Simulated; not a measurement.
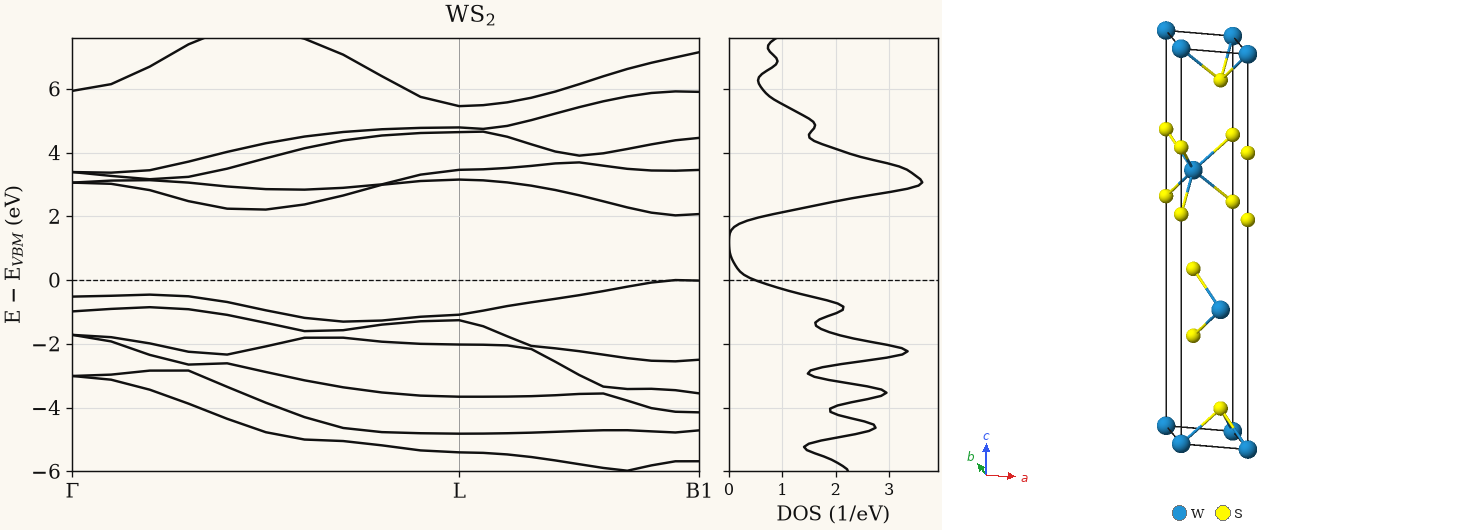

Band structure and density of states, beside the structure. Energies are counted from the top of the valence band. The DOS curve is built from the levels of the k mesh with Gaussians 0.55 eV wide, which also blur the band edges; ripples of that width can come from the mesh.

Calculation on WS₂, space group R3m, 3 atoms in the primitive cell; a = 3.158 Å, c = 18.490 Å (hexagonal axes).

r2SCAN, all-electron LAPW, no spin polarisation, no spin-orbit coupling, 10×10×10 k mesh, Fermi-Dirac smearing of 0.05 eV.

> What does the band structure say about the gap?

The bands leave a gap. The gap along this path is 2.03 eV and direct: both edges lie between L and B1. Points of the k mesh off the path narrow it to 1.18 eV. At B1 the lowest conduction band lies only 0.04 eV higher. At B1 the top valence band lies only 0.02 eV lower.

> How much do the top valence band and the lowest conduction band disperse along the path?

The top valence band spans 1.3 eV and the lowest conduction band 1.1 eV.

> What are the direct gaps at B1, L and Γ?

The direct gaps are 2.09 eV at B1, 4.24 eV at L and 3.58 eV at Γ.

Spin-orbit coupling is left out, which matters for W. LDA, GGA and most meta-GGA functionals understate gaps. The cell was derived from a database entry in an earlier step, so it needn't be the measured one. In reduced coordinates of the cell that was run, L is (0.5, 0, 0) and B1 is (0.5, 0.181, −0.181).

Cost: the r2SCAN band structure behind this (3 atoms in its input) needed 75 s on 2 threads of Intel Xeon at 2.7 GHz, with a peak memory of 0.69 GiB. Command: `dft run input.yaml --threads 2 --pin off --max-ram 6144MiB --backend cpu --events-out ev --progress --plain --runs-dir out`. The host was shared, so the time is rough. The program was a development build.
